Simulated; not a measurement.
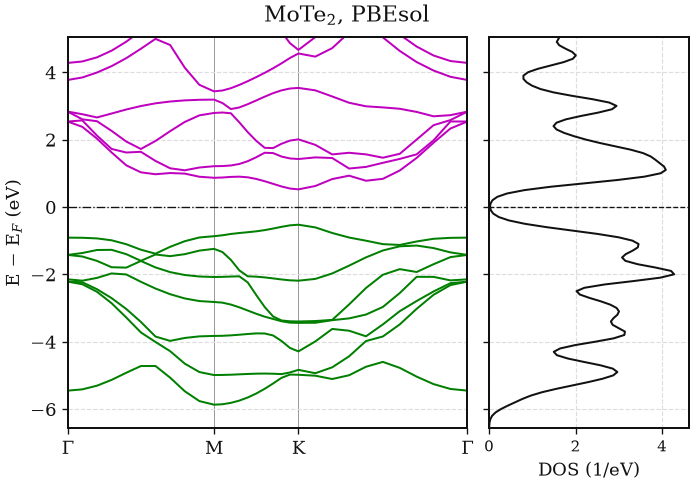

Band structure and density of states of a single 1H layer of MoTe₂, 3 atoms in the cell. Level of theory: PBEsol, all-electron LAPW, no spin polarisation, no spin-orbit coupling, 9×9×2 k mesh. Energies are counted from the Fermi level. The DOS curve is built from the levels of the k mesh with Gaussians 0.55 eV wide, which also blur the band edges; ripples of that width can come from the mesh.

The bands leave a gap. The gap along this path is 1.05 eV and direct: both edges lie at K. The top valence level at K is a single band, not degenerate (spin aside). The top valence band spans 0.9 eV and the lowest conduction band 2.0 eV. The direct gaps are 3.45 eV at Γ, 1.73 eV at M and 1.05 eV at K.

Spin-orbit coupling is left out, which matters for Te and Mo. The measured monolayer has a direct gap at K; the cell width and spin-orbit coupling decide how near Γ comes to the top. LDA, GGA and most meta-GGA functionals understate gaps.

Time and hardware: the PBEsol band structure behind this (3 atoms in its input) took 48 s of wall time on 2 threads of Intel Xeon Platinum 8259CL (Skylake/Cascade Lake), with a peak memory of 0.57 GiB. The host was shared with other jobs. The program was a development build.
